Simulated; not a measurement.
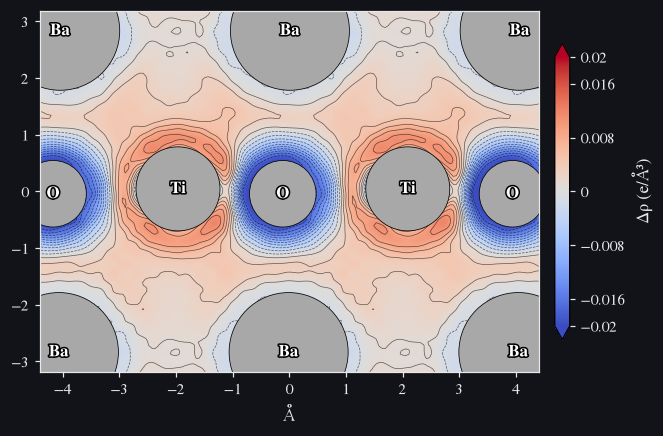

BaTiO3. Difference of the valence pseudo-densities of two functionals at the same geometry, on the (101̄) plane of the calculation cell: one of PBE and r2SCAN less the other.

Both computed with an electronic-structure code (plane waves, PAW), on the same k-point mesh. Grey discs cover the atomic cores.

### Which was subtracted from which, and what does the map show?

It is PBE less r2SCAN. Against r2SCAN, PBE gives more density around Ti (+0.004 e/Å³ on average at 1.1 Å from the nucleus) and less density around O (−0.015 e/Å³ on average at 0.7 Å from the nucleus).

Wall times with 5 atoms in the input: PBE band structure, 5.8 s; r2SCAN relaxation, 51 s. They ran on 2 threads of AMD EPYC 7R13 (Zen 3). This isn't a like-for-like benchmark. The hosts were shared, and the program was a development build.
